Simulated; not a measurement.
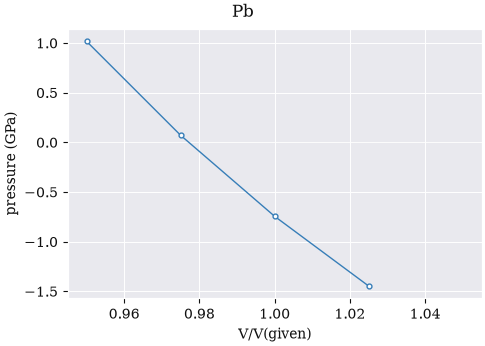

Plotted: pressure against V/V(given) for Pb, space group Fd-3m (No. 227).

Starting cell:
```
Pb
1.0
     0.00000    3.43900    3.43900
     3.43900    0.00000    3.43900
     3.43900    3.43900    0.00000
Pb
2
Direct
  0.00000 0.00000 0.00000
  0.25000 0.25000 0.25000
```

Computed with an electronic-structure code: periodic Kohn-Sham DFT of a crystal at fixed atoms, scaled to the stated factor times the given cell; pressure positive in compression. Level: LDA, no spin-orbit coupling.

method frozen-core PAW; relativity scalar; k mesh 8×8×8; occupations Fermi–Dirac; smearing width 0.05 eV; wave cutoff 420 eV; PAW set soft_2.

V(given) is 40.67 Å³/atom.

The point at V/V(given) 1.050 is left out of the plot. What does the calculation give there?

```json
{"V/V(given)": "1.050", "pressure (GPa)": "-2.052"}
```

Caveats: PAW files made with PBE; no spin-orbit coupling on heavy atoms.

Time and hardware: 5 timed runs behind this (inputs of 2 atoms) took 2 to 13 s of wall time each (median 2.2 s), on one thread of Intel Xeon 6975P-C (Granite Rapids). The hosts were shared, and the program was a development build.
